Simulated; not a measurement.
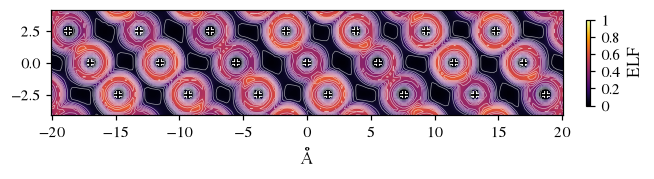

The electron localisation function on a plane through atoms (crosses mark nuclei in the plane).

Computed with DFT PBE, scalar-relativistic, plane waves, PAW.

Candidates:
A. HRh12Cl (slab), a = 5.42 Å, b = 5.42 Å, c = 22.86 Å, α = 90.00°, β = 90.00°, γ = 120.00°. Computed without spin polarisation.
B. HfN, a = 4.55 Å, b = 4.55 Å, c = 4.55 Å, α = 90.00°, β = 90.00°, γ = 90.00°. Space group Fm-3m; computed without spin polarisation.
C. GeSb2Te4, a = 4.33 Å, b = 4.33 Å, c = 39.47 Å, α = 90.00°, β = 90.00°, γ = 120.00°. Space group R-3m; a cell that goes back to a database of computed crystals (as listed there, or changed since), not necessarily the ambient phase.

**Which system is this?**

Candidate C: GeSb2Te4 on the (110) plane of the conventional cell, which holds Ge, Sb and Te. Ge–Te (2.99 Å): the ELF peaks at about 0.65 in the valence shell of Te, 1.3 Å from its nucleus, and is about 0.55 at the midpoint. Sb–Te (3.04 Å): the ELF peaks at about 0.65 between the atoms.

Time and hardware: 3 timed runs behind this (inputs of 2 to 14 atoms) needed 27 s to 5.1 min of wall time each, on 1 to 4 threads of Arm Neoverse V2 or Intel Xeon 6975P-C (Granite Rapids). The hosts were shared, so the times are rough. The program was a development build.
